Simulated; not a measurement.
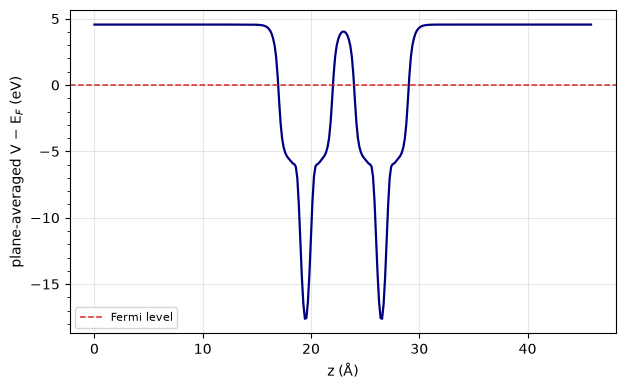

The picture shows: MoSe2 (slab). Plane average of the electrostatic potential (local pseudopotential plus Hartree) felt by an electron across the slab.

Computed without spin polarisation.

Theory: DFT PBE+D3(BJ), scalar-relativistic, plane waves, PAW.

In a PAW calculation such maps are meaningful between the atoms, not at the nuclei.

```cif
data_structure
_symmetry_space_group_name_H-M 'P 1'
_symmetry_Int_Tables_number 1
_cell_length_a 3.2822
_cell_length_b 3.2822
_cell_length_c 46.0006
_cell_angle_alpha 90.000
_cell_angle_beta 90.000
_cell_angle_gamma 120.000
_cell_volume 429.17
loop_
_atom_site_label
_atom_site_type_symbol
_atom_site_fract_x
_atom_site_fract_y
_atom_site_fract_z
_atom_site_occupancy
Se1 Se 0.33333 0.66667 0.38745 1
Mo1 Mo 0.00000 0.00000 0.42386 1
Se2 Se 0.33333 0.66667 0.46024 1
Se3 Se 0.33333 0.66667 0.53976 1
Mo2 Mo 0.00000 0.00000 0.57614 1
Se4 Se 0.33333 0.66667 0.61255 1
```

**How far above the Fermi level of the calculation is the vacuum level?**

4.6 eV. The slab has a gap, so the Fermi level lies inside it and this isn't a work function in the metallic sense.

**What are the slab's thickness and the vacuum gap?**

The outermost nuclei are 10.4 Å apart, in 6 atomic planes; the empty part of the cell is 35.6 Å wide.

The PBE+D3(BJ) relaxation behind this (6 atoms in its input) took 61 s on 4 threads of Intel Xeon Platinum 8488C (Sapphire Rapids), with a peak memory of 1.3 GiB. Launch command: `dft run input.yaml --threads 4 --pin off --max-ram 10240MiB --backend cpu --events-out ev --progress --plain --runs-dir out`. The host was shared with other jobs. The program was a development build.
